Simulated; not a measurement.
**GaN: density, localisation and related maps**

Input

```
crystal:
  lattice:
    - [0.0, 2.2535006075, 2.2535006075]
    - [2.2535006075, 0.0, 2.2535006075]
    - [2.2535006075, 2.2535006075, 0.0]
  atoms:
    - { symbol: Ga, position: [0.0, 0.0, 0.0] }
    - { symbol: "N", position: [0.25, 0.25, 0.25] }
hamiltonian:
  xc: rpbe
  pseudopotentials: { kind: paw }
kpoints:
  mp_grid: { grid: [10, 10, 10] }
  band_path:
    path:
      - [[0.0, 0.0, 0.0], [0.5, 0.0, 0.5], [0.5, 0.25, 0.75], [0.375, 0.375, 0.75], [0.0, 0.0, 0.0], [0.5, 0.5, 0.5], [0.625, 0.25, 0.625], [0.5, 0.25, 0.75], [0.5, 0.5, 0.5], [0.375, 0.375, 0.75]]
      - [[0.625, 0.25, 0.625], [0.5, 0.0, 0.5]]
    npoints: 14
scf:
  occupations: { method: fermi_dirac, width: 0.05 }
  n_extra_bands: 6
output:
  forces: true
  stress: true
  eigenvalues: true
  fatbands: false
  write_density: true
  write_potential: true
  elf: true
  volumetric_format: npy
```

Run with:

```sh
dft run input.yaml --threads 2 --pin off --max-ram 5632MiB --backend cpu --events-out ev --progress --plain --runs-dir out
```

Below, planes, directions and counts refer to the conventional cell (a = 4.51 Å, b = 4.51 Å, c = 4.51 Å, α = 90.00°, β = 90.00°, γ = 90.00°).

Space group F-43m; a structure from a database of computed crystals, not necessarily the ambient phase; computed pressure about 9 GPa in this cell.

Method: Kohn-Sham DFT of a periodic cell, RPBE, built-in PAW.

Core electrons are frozen (PAW), and the valence fields are smoothed inside the atomic spheres.

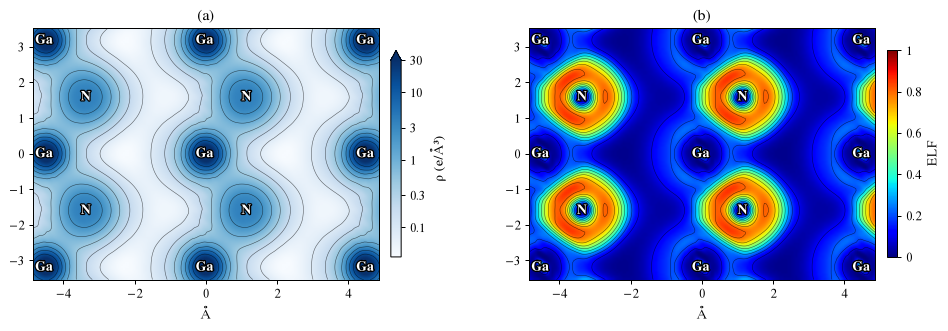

Figure 1. (a) valence electron density; (b) ELF on the (011) plane of the conventional cell.

Read the bonding off the picture.

Answer.
- The section cuts through Ga and N sites.
- Ga–N (1.95 Å): ρ is about 0.74 e/Å³ halfway; the ELF peaks at about 0.85 in the valence shell of N, 0.7 Å from its nucleus, and is about 0.45 at the midpoint.
- Between the atoms the lowest density in this plane is 0.04 e/Å³.

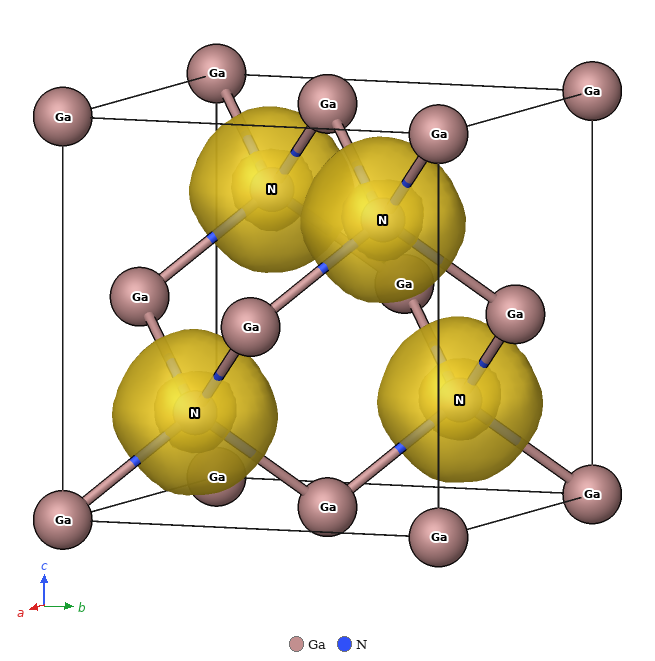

Figure 2. Isosurface of the electron localisation function at 0.7 (yellow), seen slightly off an axis. Core shells and regions of very low density are left out. Sticks mark near contacts.

What do the ELF domains correspond to?

Answer. The ELF exceeds this value in four regions wrapped around N (the valence shell of each), counted in one cell of 8 atoms. Regions shared between cells count once.

Does the calculation make it a metal, or give it a gap?

Answer. It is gapped, with a Kohn–Sham gap of 1.8 eV on the k-point mesh, an upper bound to the gap of this method.

Run time: the RPBE band structure behind this (2 atoms in its input) took 3.5 s of wall time on 2 threads of Intel Xeon at 2.5 GHz (Skylake/Cascade Lake), with a peak memory of 0.34 GiB. The host was shared, so the time is rough. The program was a development build.
